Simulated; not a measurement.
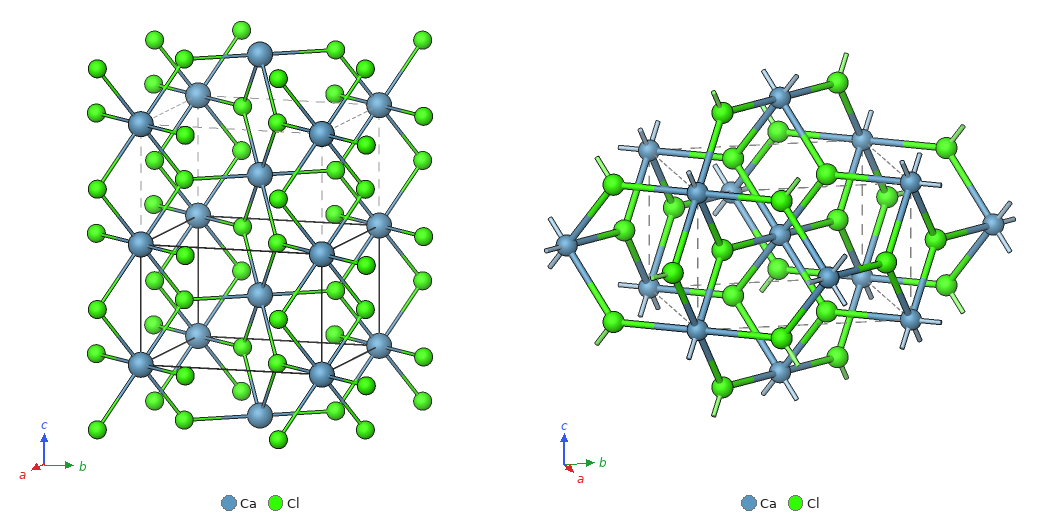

Left: the structure. Right: its underlying net. Nodes are coloured by element. Short stubs are edges that leave the cut-out.

The compound is CaCl2 (space group Pnnm, No. 58), taken as the end point of a relaxation with DFT, r2SCAN, plane waves, PAW.

Bonds are taken as Ca–Cl below 3.1 Å. Simplification: prune 0- and 1-connected atoms, fold 2-connected ones into links.

The result is a binodal (3,6)-connected, three-periodic net: Cl is a 3-connected node; Ca is a 6-connected node, in the ratio 2:1. It is the rtl net, known from rutile. It is a single net, without interpenetration.

| node | links | point symbol | coordination sequence |
| --- | --- | --- | --- |
| Cl | 3 | 4·6² | 3 14 19 62 51 |
| Ca | 6 | 4²·6¹⁰·8³ | 6 10 38 34 102 |

Run time: the r2SCAN relaxation behind this (6 atoms in its input) needed 63 s (wall time) on 2 threads of AMD EPYC 7R13 (Zen 3), with a peak memory of 0.97 GiB. The host was shared, and the program was a development build.
